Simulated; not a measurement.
Given this structure:

```cif
data_structure
_symmetry_space_group_name_H-M 'P 1'
_symmetry_Int_Tables_number 1
_cell_length_a 4.6893
_cell_length_b 3.4268
_cell_length_c 5.1321
_cell_angle_alpha 90.000
_cell_angle_beta 99.653
_cell_angle_gamma 90.000
_cell_volume 81.30
loop_
_atom_site_label
_atom_site_type_symbol
_atom_site_fract_x
_atom_site_fract_y
_atom_site_fract_z
_atom_site_occupancy
Cu1 Cu 0.25000 0.24680 0.00000 1
Cu2 Cu 0.25000 0.75320 0.50000 1
O1 O 0.48850 0.91710 0.25370 1
O2 O 0.48850 0.08290 0.75370 1
Cu3 Cu 0.75000 0.74680 0.00000 1
Cu4 Cu 0.75000 0.25320 0.50000 1
O3 O 0.98850 0.41710 0.25370 1
O4 O 0.98850 0.58290 0.75370 1
```

**Summarise the structure in words.**

This is CuO. The lattice is base-centred monoclinic and the space group Cc (No. 9). Atoms per cell: 8 (4 Cu, 4 O). Cu is linked to four O in a distorted square planar arrangement at 1.91 to 2.02 Å. The neighbours of O are four Cu at 1.91 to 2.02 Å. Not all metal-metal contacts are counted. The bonds build a three-dimensional framework.

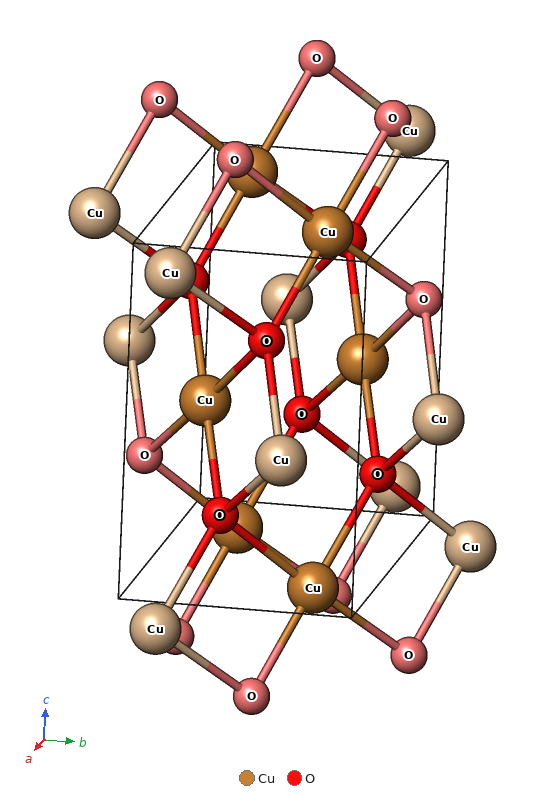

An orthographic ball-and-stick view of the structure, slightly off an axis. The frame is the conventional unit cell; atoms at its boundary are shown with their periodic copies. Bonds that leave the box are completed with the atoms at their other ends, in fainter colours. Colours: copper orange, oxygen red.

Its origin is a structure as deposited in the Crystallography Open Database. Earlier steps of the study, as a rule a relaxation of our own, may have changed the cell and positions, so they can lie some per cent off the listed ones. The program was used for an electronic-structure calculation on it.

At this level of theory the run's own cell isn't at rest (compressed, at 6 GPa and force components up to 0.8 eV/Å), so its distances can differ from those at equilibrium, the more so the softer the solid.

Run time: the PBE single point behind this (4 atoms in its input) needed 27 s of wall time on one thread of Arm Neoverse V2, with a peak memory of 0.51 GiB. The command was `dft run input.yaml --threads 1 --pin off --max-ram 2560MiB --backend cpu --events-out ev --progress --plain --runs-dir out`. The host was shared, and the program was a development build.
